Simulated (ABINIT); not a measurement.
## GaAs: dielectric calculation (part 3 of 3)

The same run, continued: GaAs (F-43m, 2 atoms in the cell); Kohn-Sham DFT of a periodic cell, PBE, PseudoDojo NC SR PBE v0.4.1 standard, no spin polarisation (ABINIT 10.8.3); cutoff 1088.46 eV, 4×4×4 k-mesh, fixed occupations. The structure derives from an entry of the Crystallography Open Database.

Geometry of the input (Å; fractional positions):
```
0.0000  2.8268  2.8268
2.8268  0.0000  2.8268
2.8268  2.8268  0.0000
As 0.7500  0.7500  0.7500
Ga 0.0000  0.0000  0.0000
```

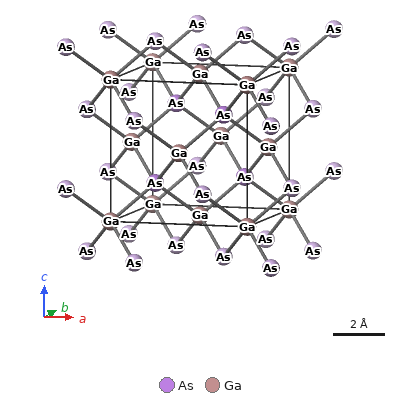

The input geometry (ball-and-stick view of the cell 4 times as large as that of the calculation, set on its symmetry axes, seen slightly off an axis; neighbours outside the cell are drawn fainter). An atom can appear more than once, as a periodic image.

File anaddb.abo, continued
```
================================================================================

 Dielectric Tensor and Effective Charges

 anaddb : Zero the imaginary part of the Dynamical Matrix at Gamma,
   and impose the ASR on the effective charges

 The violation of the charge neutrality conditions
 by the effective charges is as follows :
    atom        electric field
 displacement     direction
       1               1       -0.173414        0.000000
       1               2        0.000000        0.000000
       1               3        0.000000        0.000000
       2               1        0.000000        0.000000
       2               2       -0.173414        0.000000
       2               3       -0.000000        0.000000
       3               1       -0.000000        0.000000
       3               2       -0.000000        0.000000
       3               3       -0.173414        0.000000

 Effective charge tensors after
 imposition of the charge neutrality (if requested by user),
 and eventual restriction to some part :
   atom    displacement
         1         1   -2.207665E+00    4.805252E-16    4.799546E-16
         1         2    4.805252E-16   -2.207665E+00   -4.810958E-16
         1         3   -4.805252E-16   -4.805252E-16   -2.207665E+00
         2         1    2.207665E+00   -4.805252E-16   -4.799546E-16
         2         2   -4.805252E-16    2.207665E+00    4.810958E-16
         2         3    4.805252E-16    4.805252E-16    2.207665E+00
 Now, the imaginary part of the dynamical matrix is zeroed

================================================================================

 anaddb : the run completed successfully.
```

Run time: a run of the ABINIT calculation behind this (2 atoms in its input) took 6.4 min of wall time on 4 MPI ranks of Arm Neoverse V1. The host was shared with other jobs.
